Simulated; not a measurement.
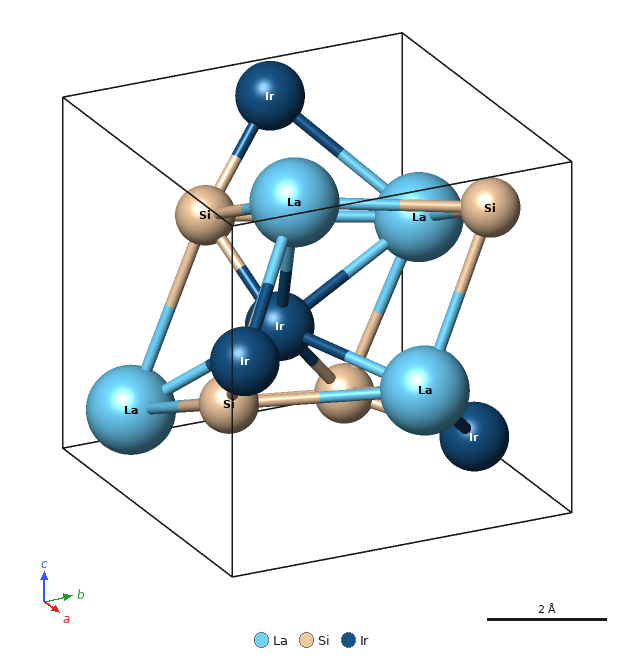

Crystal structure, ball-and-stick style, seen from a general direction. The edges of the conventional unit cell are marked.

Edges and angles: a = 6.387 Å, b = 6.387 Å, c = 6.387 Å, α = 90.00°, β = 90.00°, γ = 90.00°.

Bond cut-offs: Ir–La up to 3.60 Å, Ir–Si up to 2.93 Å, La–Si up to 4.10 Å (cut-off distances).

Question: Find the formula by counting the atoms in the cell.

Answer: LaSiIr. The cell holds 4 La, 4 Si, 4 Ir, counting shared atoms by their share.

Question: Determine the space group.

Answer: P2_13 (No. 198), with La on 4a, Si on 4a and Ir on 4a.

Question: What lies around Ir?

Answer: Four La and three Si (about 3.1 to 3.2 Å to La, 2.3 Å to Si).

Question: How far does the bonding extend?

Answer: The bonds build a three-dimensional framework.

Its origin is a structure as deposited in the Crystallography Open Database. The cell was then strained or its atoms displaced on purpose. The atoms were relaxed in a fixed cell with DFT PBE, scalar-relativistic, plane waves, PAW.

Run time: the PBE relaxation behind this (12 atoms in its input) needed 21 s of wall time on 4 threads of Arm Neoverse V1, with a peak memory of 0.82 GiB. The host was shared with other jobs. The program was a development build.
